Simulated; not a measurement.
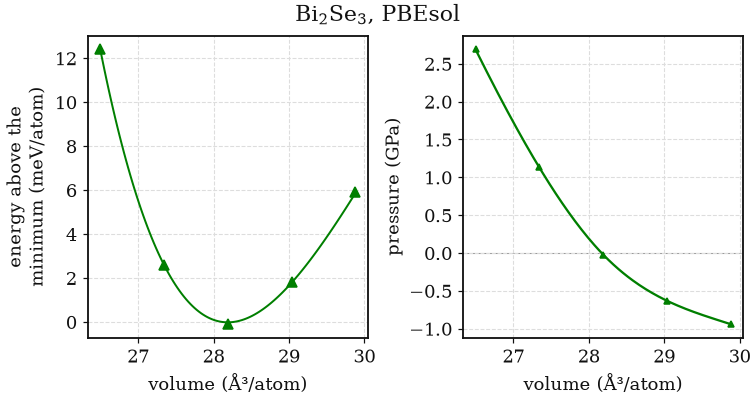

Plotted: energy above the minimum and pressure against volume for Bi₂Se₃, space group R-3m (No. 166).

Cell as given: a = 9.833 Å, b = 9.833 Å, c = 9.833 Å, α = 24.25°, β = 24.25°, γ = 24.25°; 5 atoms.

Method: third-order Birch-Murnaghan fit to density functional energies at scaled volumes of the given relaxed cell, shape and atoms relaxed at each volume (as far as symmetry leaves them free); energies count from the fitted minimum; plane waves with PAW datasets, Γ-centred k mesh. Level: PBEsol, no spin polarisation.

wave cutoff 420 eV; k mesh 12×12×12; occupations Gaussian; smearing width 0.01 eV.

What equilibrium volume and bulk modulus follow from the curve?

A third-order Birch–Murnaghan fit gives V0 = 28.19 Å³/atom, B0 = 27.5 GPa.

How does the pressure vary with volume?

It falls from 2.69 GPa at volume 26.497 Å³/atom to −0.94 GPa at 29.880 Å³/atom, and changes sign near 28.17 Å³/atom.

Limits of the calculation: a crossing between the sampled k points may be missed; pressure derivative unusual.

The computed values:

```csv
volume (Å³/atom),energy above the minimum (meV/atom),pressure (GPa)
26.497,12.4,2.69
27.343,2.6,1.13
28.189,-0.1,-0.02
29.034,1.8,-0.63
29.880,5.9,-0.94
```

Cost: 4 of the runs behind this (PBEsol fixed-volume relaxation; inputs of 5 atoms) took 3.7 to 4.9 min of wall time each, on 2 threads of Intel Xeon Platinum 8175M (Skylake/Cascade Lake). Launch command: `dft run input.yaml --threads 2 --pin off --max-ram 5120MiB --backend cpu --events-out ev --progress --plain --runs-dir out`. The hosts were shared, so the times are rough. The program was a development build.
